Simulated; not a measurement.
# Li2CuO2 (Immm): one cell, many starting occupations, part 2 of 4

DFT+U has many self-consistent solutions. How far apart do the states of Li2CuO2 (Immm) lie when only the starting occupations change? Cell and atoms stay fixed.

DFT LDA+U (U_eff = 2 eV on Cu d), plane waves, PAW.

### Step 4. Random orbitals: single harmonics, first filling

Contents of input.yaml:

```yaml
crystal:
  lattice:
    - [-1.43011015, 1.82724019, 4.6887005]
    - [1.43011015, -1.82724019, 4.6887005]
    - [1.43011015, 1.82724019, -4.6887005]
  atoms:
    - { symbol: Li, position: [0.7869, 0.2869, 0.5] }
    - { symbol: Li, position: [0.2131, 0.7131, 0.5] }
    - { symbol: Cu, position: [0.5, 0.0, 0.5], spin: 1.0 }
    - { symbol: O, position: [0.3577, 0.3577, 0.0] }
    - { symbol: O, position: [0.6423, 0.6423, 0.0] }
basis:
  ecutwfc: 420
  ecutrho_ratio: 4
kpoints:
  mp_grid: { grid: [8, 8, 8] }
hamiltonian:
  xc: lda
  hubbard:
    sites:
      - { site: 2, l: d, u_eff: 2.0, starting_ns: [{ spin: up, occupation_matrix: s2up }, { spin: down, occupation_matrix: s2down }] }
    occupation_matrices:
      s2up:
        matrix:
          - [0.97, 0.0, 0.0, 0.0, 0.0]
          - [0.0, 0.97, 0.0, 0.0, 0.0]
          - [0.0, 0.0, 0.97, 0.0, 0.0]
          - [0.0, 0.0, 0.0, 0.97, 0.0]
          - [0.0, 0.0, 0.0, 0.0, 0.97]
      s2down:
        matrix:
          - [0.97, 0.0, 0.0, 0.0, 0.0]
          - [0.0, 0.97, 0.0, 0.0, 0.0]
          - [0.0, 0.0, 0.97, 0.0, 0.0]
          - [0.0, 0.0, 0.0, 0.02, 0.0]
          - [0.0, 0.0, 0.0, 0.0, 0.97]
    ns_hold: until_converged
scf:
  occupations: { method: gaussian, width: 0.05 }
  lower_state_search: "off"
  max_iter: 150
output:
  forces: true
  stress: true
  eigenvalues: true
  populations: true
  hubbard: { sites: [{ site: 2, l: d }] }
  write_density: true
  write_potential: true
  elf: true
  volumetric_format: npy
magnetization:
  spin_polarized: true
```

The typed matrices put 0.97 on the chosen orbitals and 0.02 on the others, and are held until the SCF converges, then released.

Run with:

```bash
dft run input.yaml --threads 4 --pin off --max-ram 6144MiB --backend cpu --events-out ev --progress --plain --runs-dir out
```

What it wrote:

```text
Warning: RAYON_NUM_THREADS=4 ignored (pool sized by the plan → 4); use --threads N
basis.fft_grid_basis auto: the FFT boxes are laid along the combinations [[1, -1, 0], [0, 1, 0], [0, 1, 1]] of the cell's own vectors, 4.641, 5.231 and 2.860 Å long. The dense box has 32×36×20 points. Along the cell's own vectors, as sized, it would have 36×36×36, 2.02 times as many. Of the 8 symmetry operations that the crystal satisfies within crystal.symmetry.tolerance (time reversal apart; of a slab, those that keep its plane) the dense box along the cell's own vectors carries 8, and the one as laid loses 6 of those. basis.fft_grid_basis: typed keeps the cell's own vectors: state it where this run's energies or levels are differenced outside the engine with another run's, or held beside a run that keeps those vectors. Those combinations have planes normal to reciprocal vector 3, as the cell's own vectors have. Each planar average written beside output.write_density, output.write_potential has a row for each plane of the box: 20. The volumetric files lie along those combinations, not along the cell's own vectors: a cube or XSF file states them, and fields.json those of NumPy files.
Li: projections on atomic orbitals take those of the free atom 1s2 2s1, of charge +0.00 (hamiltonian.pseudopotentials.projection_atoms); the dataset's partial waves leave at most 8.9e-11 of an orbital's norm unspanned inside its sphere
Cu: projections on atomic orbitals take those of the free atom [Ne] 3s2 3p6 3d10 4s1, of charge +0.00 (hamiltonian.pseudopotentials.projection_atoms); the dataset's partial waves leave at most 2.0e-6 of an orbital's norm unspanned inside its sphere
O: projections on atomic orbitals take those of the free atom [He] 2s2 2p4, of charge +0.00 (hamiltonian.pseudopotentials.projection_atoms); the dataset's partial waves leave at most 1.9e-8 of an orbital's norm unspanned inside its sphere
Engine: dft, aarch64-unknown-linux-gnu
Pseudopotentials: kind: paw
Pseudopotential: Li, paw, valence charge 3, recommended cutoff 420 eV (normal), Li.paw
Pseudopotential: Cu, paw, valence charge 19, recommended cutoff 420 eV (normal), Cu.paw
Pseudopotential: O, paw, valence charge 6, recommended cutoff 420 eV (normal), O.paw
Functional definition: SPW92
  exchange = slater_x
  correlation = pw_c
Crystal: 5 atoms, lattice volume = 49.009 Å³
Basis set: ecut = 420 eV, 949 PW (Γ), FFT grids on a1−a2, a2, a2+a3
Bands: 24, of which v1, the nominal top of the filled ones, is band 19 counted from 1 (18 counted from 0)
Symmetry: 8 space group operations
Space group: Immm (ITA 71), of the structure as read, at distance tolerance 3.7e-5 Å
Magnetic group: BNS 71.533 (UNI 631), of the structure as read, at distance tolerance 3.7e-5 Å
k-points: 95 of 512
Non-local potential: Li, projectors of the file, l = 0: 3, l = 1: 2, l = 2: 1
Non-local potential: Cu, projectors of the file, l = 0: 3, l = 1: 2, l = 2: 3, l = 3: 1
Non-local potential: O, projectors of the file, l = 0: 2, l = 1: 2, l = 2: 1
PAW form: soft (Blöchl's): semilocal exchange-correlation on the pseudo side does not see the compensation charge
PAW frozen core: Cu, regenerated for the run's functional, and the local potential with it (the file was generated under x = pbe(κ = 0.804, μ = 0.2195149727645171), c = pbe(β = 0.06672455060314922))
PAW frozen core: O, regenerated for the run's functional, and the local potential with it (the file was generated under x = pbe(κ = 0.804, μ = 0.2195149727645171), c = pbe(β = 0.06672455060314922))
PAW one-centre angular grid: Li, 110 points (default); XC on 64 Gauss nodes
PAW one-centre angular grid: Cu, 590 points (default); XC on 64 Gauss nodes
PAW one-centre angular grid: O, 110 points (default); XC on 64 Gauss nodes
Initial density: superposition of atomic densities (chi_scale 0.1, normalization cell, long waves kept (reshape's long-wave potential 0.11 eV rms))
Starting moments: Σ|m| = 1 μB on 1 of 5 sites
Initial wavefunctions: pseudopotential atomic-orbital guess
Functional: x = slater, c = lda
SCF iter   1: F=—  HF=-8070.546217 eV  |F-HF|=—  |Δ(HF+E_count)|=         —  Δρ=8.09e-2 (↑2.53e-2 ↓8.09e-2)  dr2=2.20e0  dr2_m=8.38e-1  M=0.656 μB ∫|m|=0.711 μB  β_m=0.30  ethr=3.10e-3  ⟨swp⟩=5.0  Hψ=17384  notcnv=0
preconditioner: auto → Kerker (q_TF=auto, 2.603 Å⁻¹)  [metal: Δε(μ)=0.003 eV  Ē_g=13.094 eV  σ=0.050 eV  W_gap=0.04  n_scr=10 (ndim 8)  ℏωp=26.5 eV  f_vac=0.000  D(μ)=1.64/eV (n_scr^D=10)]
spin=Collinear: Kerker preconditioning applied to the charge; magnetization (m = ρ↑ − ρ↓) channel mixes plain (no charge-response kernel on spin).
SCF iter   2: F=—  HF=-8070.327047 eV  |F-HF|=—  |Δ(HF+E_count)|=   2.19e-1  Δρ=2.96e-2 (↑2.56e-2 ↓2.96e-2)  dr2=1.15e0  dr2_m=1.89e-1  M=0.789 μB ∫|m|=0.871 μB  β_m=0.30  ethr=3.10e-3  ⟨swp⟩=2.0  Hψ=8033  notcnv=0  defer=215
SCF iter   3: F=—  HF=-8070.328908 eV  |F-HF|=—  |Δ(HF+E_count)|=   1.86e-3  Δρ=2.38e-2 (↑1.85e-2 ↓2.38e-2)  dr2=7.93e-1  dr2_m=1.06e-1  M=0.804 μB ∫|m|=0.890 μB  β_m=0.30  ethr=3.10e-3  ⟨swp⟩=2.0  Hψ=5635  notcnv=0  defer=214
SCF iter   4: F=—  HF=-8070.227873 eV  |F-HF|=—  |Δ(HF+E_count)|=   1.01e-1  Δρ=2.09e-2 (↑2.09e-2 ↓8.00e-3)  dr2=2.35e-1  dr2_m=4.02e-2  M=0.821 μB ∫|m|=0.931 μB  β_m=0.30  ethr=2.14e-3  ⟨swp⟩=2.4  Hψ=8075  notcnv=0  defer=217
SCF iter   5: F=—  HF=-8070.183531 eV  |F-HF|=—  |Δ(HF+E_count)|=   4.43e-2  Δρ=1.28e-2 (↑1.28e-2 ↓6.69e-3)  dr2=5.63e-2  dr2_m=3.31e-2  M=0.820 μB ∫|m|=0.928 μB  β_m=0.30  ethr=6.36e-4  ⟨swp⟩=2.0  Hψ=6579  notcnv=0  defer=217
SCF iter   6: F=—  HF=-8070.182637 eV  |F-HF|=—  |Δ(HF+E_count)|=   8.93e-4  Δρ=1.26e-2 (↑6.10e-3 ↓1.26e-2)  dr2=3.16e-2  dr2_m=3.25e-2  M=0.812 μB ∫|m|=0.916 μB  β_m=0.30  ethr=1.52e-4  ⟨swp⟩=2.1  Hψ=7314  notcnv=0  defer=226
SCF iter   7: F=—  HF=-8070.201984 eV  |F-HF|=—  |Δ(HF+E_count)|=   1.93e-2  Δρ=1.07e-2 (↑4.04e-3 ↓1.07e-2)  dr2=2.93e-2  dr2_m=2.06e-2  M=0.813 μB ∫|m|=0.918 μB  β_m=0.30  ethr=8.55e-5  ⟨swp⟩=2.2  Hψ=7797  notcnv=0  defer=225
SCF iter   8: F=—  HF=-8070.192476 eV  |F-HF|=—  |Δ(HF+E_count)|=   9.51e-3  Δρ=5.43e-3 (↑5.43e-3 ↓3.14e-3)  dr2=2.38e-3  dr2_m=7.28e-3  M=0.823 μB ∫|m|=0.934 μB  β_m=1.00  ethr=7.92e-5  ⟨swp⟩=2.1  Hψ=5737  notcnv=0  defer=225
SCF iter   9: F=—  HF=-8070.197228 eV  |F-HF|=—  |Δ(HF+E_count)|=   4.75e-3  Δρ=1.43e-3 (↑1.11e-3 ↓1.43e-3)  dr2=8.45e-4  dr2_m=2.46e-4  M=0.833 μB ∫|m|=0.953 μB  β_m=1.00  ethr=6.44e-6  ⟨swp⟩=2.0  Hψ=7465  notcnv=0  defer=225
SCF iter  10: F=—  HF=-8070.199402 eV  |F-HF|=—  |Δ(HF+E_count)|=   2.17e-3  Δρ=7.16e-4 (↑3.16e-4 ↓7.16e-4)  dr2=2.48e-4  dr2_m=5.35e-5  M=0.838 μB ∫|m|=0.961 μB  β_m=1.00  ethr=2.28e-6  ⟨swp⟩=2.0  Hψ=7991  notcnv=0  defer=225
[... 4 lines left out ...]
spin-set hold released at iteration 13 (site moments contracting): the magnetisation degrees of freedom join the quasi-Newton model from the next iteration; the mixer history was flushed
[... 12 lines left out ...]
SCF iter  25: F=—  HF=-8071.237126 eV  |F-HF|=—  |Δ(HF+E_count)|=   7.61e-2  Δρ=5.87e-3 (↑5.87e-3 ↓4.95e-3)  dr2=5.06e-3  dr2_m=1.00e-2  M=0.965 μB ∫|m|=1.054 μB  β_m=0.12  ethr=2.55e-10  ⟨swp⟩=4.0  Hψ=13405  notcnv=0  defer=225
SCF iter  26: F=—  HF=-8071.270894 eV  |F-HF|=—  |Δ(HF+E_count)|=   3.38e-2  Δρ=3.91e-3 (↑2.44e-3 ↓3.91e-3)  dr2=2.45e-3  dr2_m=3.24e-3  M=0.996 μB ∫|m|=1.085 μB  β_m=0.39  ethr=2.55e-10  ⟨swp⟩=4.6  Hψ=16480  notcnv=0  defer=228
SCF iter  27: F=—  HF=-8071.271738 eV  |F-HF|=—  |Δ(HF+E_count)|=   8.44e-4  Δρ=8.78e-4 (↑8.24e-4 ↓8.78e-4)  dr2=2.32e-4  dr2_m=1.85e-4  M=0.999 μB ∫|m|=1.089 μB  β_m=0.60  ethr=2.55e-10  ⟨swp⟩=4.3  Hψ=14253  notcnv=0  defer=229
SCF iter  28: F=—  HF=-8071.271793 eV  |F-HF|=—  |Δ(HF+E_count)|=   5.56e-5  Δρ=5.33e-4 (↑4.80e-4 ↓5.33e-4)  dr2=1.74e-4  dr2_m=5.56e-5  M=0.999 μB ∫|m|=1.087 μB  β_m=0.80  ethr=2.55e-10  ⟨swp⟩=3.1  Hψ=11417  notcnv=0  defer=229
SCF iter  29: F=—  HF=-8071.271797 eV  |F-HF|=—  |Δ(HF+E_count)|=   3.19e-6  Δρ=1.18e-4 (↑7.19e-5 ↓1.18e-4)  dr2=2.25e-5  dr2_m=7.84e-7  M=0.999 μB ∫|m|=1.085 μB  β_m=0.82  ethr=2.55e-10  ⟨swp⟩=3.0  Hψ=11287  notcnv=0  defer=229
SCF iter  30: F=—  HF=-8071.271794 eV  |F-HF|=—  |Δ(HF+E_count)|=   2.72e-6  Δρ=7.28e-5 (↑2.72e-5 ↓7.28e-5)  dr2=4.21e-6  dr2_m=3.85e-7  M=0.999 μB ∫|m|=1.084 μB  β_m=0.91  ethr=2.55e-10  ⟨swp⟩=3.0  Hψ=9581  notcnv=0  defer=229
SCF iter  31: F=—  HF=-8071.271794 eV  |F-HF|=—  |Δ(HF+E_count)|=   4.02e-7  Δρ=2.27e-5 (↑1.54e-5 ↓2.27e-5)  dr2=8.52e-7  dr2_m=1.39e-8  M=0.999 μB ∫|m|=1.084 μB  β_m=0.85  ethr=2.55e-10  ⟨swp⟩=2.0  Hψ=7856  notcnv=0  defer=229
SCF iter  32: F=—  HF=-8071.271793 eV  |F-HF|=—  |Δ(HF+E_count)|=   1.63e-7  Δρ=2.75e-5 (↑1.31e-5 ↓2.75e-5)  dr2=7.15e-7  dr2_m=2.75e-8  M=0.999 μB ∫|m|=1.084 μB  β_m=0.84  ethr=2.55e-10  ⟨swp⟩=2.0  Hψ=7847  notcnv=0  defer=229
SCF iter  33: F=—  HF=-8071.271793 eV  |F-HF|=—  |Δ(HF+E_count)|=   1.08e-7  Δρ=1.02e-5 (↑4.26e-6 ↓1.02e-5)  dr2=1.23e-7  dr2_m=5.42e-9  M=0.999 μB ∫|m|=1.084 μB  β_m=0.92  ethr=2.55e-10  ⟨swp⟩=2.0  Hψ=7666  notcnv=0  defer=229
SCF iter  34: F=-8071.271793 eV  HF=-8071.271793 eV  |F-HF|=2.69e-9  |Δ(HF+E_count)|=   2.36e-8  Δρ=1.36e-6 (↑9.63e-7 ↓1.36e-6)  dr2=4.70e-9  dr2_m=4.13e-11  M=0.999 μB ∫|m|=1.084 μB  ethr=2.55e-10  ⟨swp⟩=11.1  Hψ=25043  notcnv=0
WARN: hamiltonian.hubbard: on 1 of 2 specified blocks the occupation matrix of this SCF's result fails the test of the specified filling. At site 2 ↓ (sites count from 0 in the list of atoms of the cell that this SCF solves) the least filled combination of the orbitals specified full has occupation 0.488, and the fullest combination of the orbitals specified empty has occupation 0.968; the filling counts as kept where the first is at least 0.75 and exceeds the second by more than 0.25. The state of this SCF's result may not hold the specified filling, though these bounds can also misjudge a state that does. This warning does not say which state is lower in energy, or whether the specified filling is a self-consistent state at all; see hamiltonian.hubbard.sites[].starting_ns, Limitations, and scf.initial_density.shell_occupations in the input reference
SCF 1 converged in 34 iterations: F = -8071.271793 eV  dr2 = 4.70e-9
SCF converged after 34 iterations
Magnetization: 0.9993 μB (18.9996 up, 18.0004 down)
Absolute magnetization: 1.0733 μB (∫|ρ↑−ρ↓|, with the PAW one-centre terms)
Spin contamination: 0.0015 ħ² per cell (⟨S²⟩ above its minimum at these occupations)
Per-site moments (μB) at R_I (Å): [(0.0052459847283165325, 0.8019488519792282), (0.0052459847283164145, 0.8019488519792279), (0.5623777616164839, 0.8068408799758963), (0.19683921947898883, 0.8019488519792282), (0.19683921947898878, 0.8019488519792279)]
Free energy (F): -8071.271793 eV
Harris-Foulkes:  -8071.271793 eV  (|F-HF|=2.69e-9)
Internal energy: -8071.271743 eV  (E = F + TS)
E sigma→0 (E₀):  -8071.271768 eV
Entropy (-TS):   -0.000051 eV (-0.010 meV/atom)
Fermi energy:    6.698733 eV
--- Per-component energies (eV) ---
  E_band       = -714.096290
  E_kinetic    = 691.691697
  E_local      = -6642.601444  (includes V_loc(G=0)·N_el)
  E_nonlocal   = 427.352021
  E_hartree    = 2845.176879
  E_xc         = -255.509879
  E_vxc        = -329.950335  (∫ρ·V_xc dr)
  E_hubbard    = 0.334653  (on-site DFT+U / exact-exchange correction)
  E_vhub       = -8.730970  (the Hubbard potential's part of the band-sum identity)
  E_paw        = -1921.430819  (= ΣΔE_a)
  E_vpaw       = -542.218239  (= ΣTr[D̂ρ^β])
  E_aug_tail   = 0.005230  (compensation charges beyond the density's cutoff)
  E_ewald      = -3216.933584
  E_core_change = 0.643503  (= ΣΔE_core)
  E_smearing   = -0.000051  (= −TS)
  E_closure    = 0.000000  (closes the sum)
  Σ components = -8071.271793   (vs F -8071.271793, Δ=0.00e0)
--- Specified on-site occupations, and those of the state reported ---
  electrons in the specified blocks: 8.7500 specified, 9.4003 found
  site 2 (l=d) ↓: largest change of an orbital's occupation 0.9479; electrons 3.9000 specified, 4.4446 found; spectral distance 0.4701
  site 2 (l=d) ↑: largest change of an orbital's occupation 0.0288; electrons 4.8500 specified, 4.9557 found; spectral distance 0.0541
--- Forces (eV/Å), atoms counted from 1 ---
  atom   1  Li    -0.00000000     0.00000000     0.04244575
  atom   2  Li     0.00000000     0.00000000    -0.04244575
  atom   3  Cu     0.00000000     0.00000000    -0.00000000
  atom   4  O     -0.00000000     0.00000000     0.04309417
  atom   5  O      0.00000000     0.00000000    -0.04309417
  max |Σ_I F_I| component: 6.94e-18 eV/Å
--- Stress (GPa, compression-positive) ---
       -6.123758       0.000000       0.000000
        0.000000      -3.701027      -0.000000
        0.000000      -0.000000      -8.087499
  P = ⅓ Tr σ = -5.9708 GPa (-59.708 kbar)
--- Band table (eV; the first three rows and the last of 190) ---
  k-point 0 ↑: bands = ["-105.5029", "-63.5453", "-63.5450", "-62.8073", "-36.6733", "-36.4983", "-11.6669", "-10.7341", "0.1169", "0.6374", "1.6005", "2.6760", "3.1826", "3.5180", "3.5492", "4.2771", "4.3005", "4.3187", "6.1574", "8.6581", "11.9795", "16.3277", "16.5839", "17.5291"]
  k-point 1 ↑: bands = ["-105.5027", "-63.5476", "-63.5447", "-62.8072", "-36.6574", "-36.5080", "-11.5629", "-10.7379", "0.3166", "0.6615", "1.6921", "2.5112", "2.7144", "3.2464", "3.8632", "3.9380", "4.1678", "4.3654", "6.1279", "9.1917", "12.6803", "15.1002", "17.3138", "17.5783"]
  k-point 2 ↑: bands = ["-105.5023", "-63.5532", "-63.5441", "-62.8069", "-36.6190", "-36.5314", "-11.2981", "-10.7492", "0.7623", "0.8314", "1.6613", "1.9678", "2.0276", "3.0907", "3.3970", "3.9404", "4.2468", "4.4211", "6.1138", "9.8296", "13.9386", "14.7717", "16.5871", "16.6496"]
  k-point 94 ↓: bands = ["-104.7740", "-62.6567", "-62.6560", "-62.4798", "-36.6626", "-36.4897", "-11.1345", "-10.6776", "0.9908", "2.2830", "2.4738", "2.4956", "3.0822", "3.6150", "3.6900", "3.7616", "4.1356", "5.4326", "7.8426", "9.9102", "12.2467", "16.0319", "17.0442", "17.7345"]
Occupation matrices written to <dir>
--- Löwdin populations: 5 sites ---
  site symbol       q [e]    m [muB]
     0     Li      2.2934    -0.0011
     1     Li      2.2934    -0.0011
     2     Cu     17.9938     0.4887
     3      O      7.0732     0.2527
     4      O      7.0732     0.2527
  spilling = 0.007376 (of n_electrons = 37.000000)
--- Occupation matrices: 1 shell (run DFT+U table (all-electron-ortho-atomic); ε = 3.80e-4) ---
  Cu2 d_3D: site group D2h (mmm)
  Cu2 d_3D up     Tr n = 4.9557  λ = 0.968 0.993 0.997 0.998 0.999  [x2-y2 0.86 Ag(1.00) | xz 1.00 B2g(1.00) | z2 0.86 Ag(1.00) | xy 1.00 B1g(1.00) | yz 1.00 B3g(1.00)]
  Cu2 d_3D dn     Tr n = 4.4446  λ = 0.488 0.963 0.997 0.998 0.999  [xz 1.00 B2g(1.00) | x2-y2 0.86 Ag(1.00) | z2 0.86 Ag(1.00) | xy 1.00 B1g(1.00) | yz 1.00 B3g(1.00)]
  specified occupation → Cu2 d_3D up: matrix, ‖Δ‖_F = 0.0541, Tr Δ = -0.1057, displaced = 0.0550, d_λ = 0.0541; orbital distance = 0.0000
  specified occupation → Cu2 d_3D dn: matrix, ‖Δ‖_F = 1.0646, Tr Δ = -0.5446, displaced = 0.7547, d_λ = 0.4701; orbital distance = 1.4142
  Tr n, λ and their labels are of the run-group-symmetrised matrices; stabiliser: 8 of 16 elements of G0×{1,Θ} (closed), max defect 2.3e-15 at τ = 8.1e-5
```

Wall time 15 s (4 threads of Arm Neoverse V1, shared host); peak memory 0.54 GiB.

It ends with a gap on the mesh of 0.09 eV, pressure -6.0 GPa, moments in spheres Cu 0.56; O 0.20 μB, largest force component 0.04 eV/Å, 8 symmetry operations imposed. The program reports that the typed filling wasn't kept.

The shells' filling, with natural orbitals sorted by occupation:

| shell | channel | electrons | over 0.8 | 0.2 to 0.8 | under 0.2 |
| --- | --- | --- | --- | --- | --- |
| Cu 3d (atom 3) | up | 4.96 | 5 | 0 | 0 |
| Cu 3d (atom 3) | down | 4.44 | 4 | 1 | 0 |

The maps below are laid out on this run's own conventional cell (a, b, c = 2.860, 3.654, 9.377 Å).

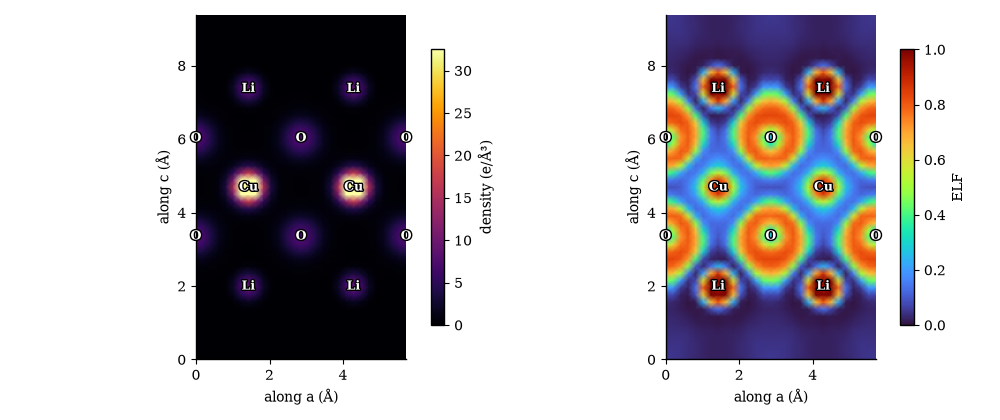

Density (left) and ELF (right) in a lattice plane of the grid's cell (edges 2.86 and 9.38 Å, at 0.000 of the third edge), which holds Li and Cu and O. Only atoms in the plane are labelled; the density scale stops at 32.50 e/Å³. Both are smooth fields of the valence electrons: close to the nuclei they are not physical.

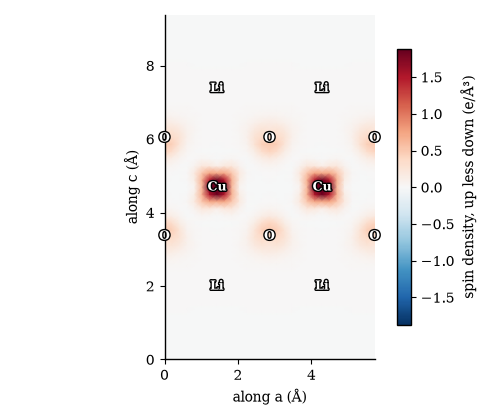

Spin density in a lattice plane of the grid's cell (edges 2.86 and 9.38 Å, at 0.000 of the third edge), which holds Li and Cu and O.

Maxima of ELF outside the ion cores: 0.86 on the O–Li line, 0.7 Å from O.

[end of part 2 of 4]
